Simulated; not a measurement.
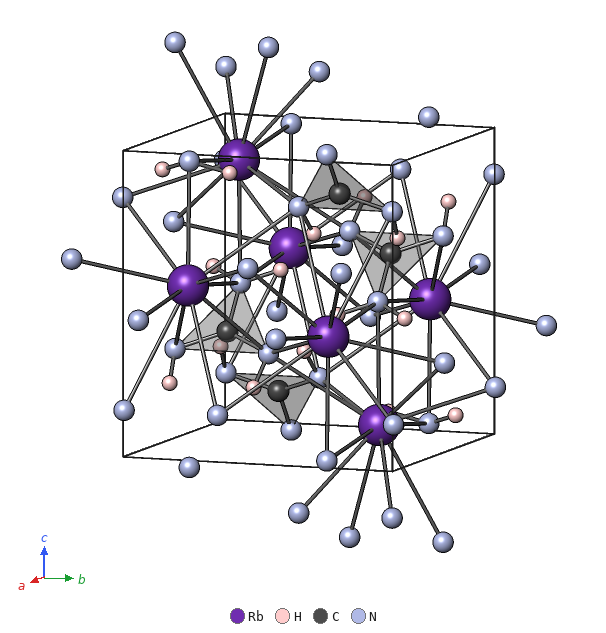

Polyhedral model, viewed slightly off an axis. The parallelepiped is the conventional unit cell. Some neighbours outside the box are added.

Cell constants: a = 6.94 Å, b = 7.00 Å, c = 7.51 Å, α = 90.00°, β = 90.00°, γ = 90.00°.

The composition is RbH₄CN₃.

### Give the coordination environment of C.

Three N in a distorted trigonal planar arrangement at about 1.3 Å.

### How many neighbours does H have, and of what kind?

Each H has one N at about 1.0 Å.

### Describe the connectivity.

With all bonds counted the structure is a three-dimensional framework. Leaving out the bonds to Rb, what remains is separate H4CN3 groups.

### What are the polyhedra, and do they share corners, edges or faces?

The polyhedra are CN3 triangles; they share no atoms with one another.

The structure was taken from a measured structure from the Crystallography Open Database. The atoms were relaxed in a fixed cell with DFT, PBE, plane-wave PAW, scalar-relativistic.

The run behind this (36 atoms in its input) needed 2.2 min of wall time on one thread (processor not recorded). Launch command: `dft run input.yaml --threads 1 --pin off --max-ram 3072MiB --backend cpu --events-out ev --progress --plain --runs-dir out`. The program was a development build.
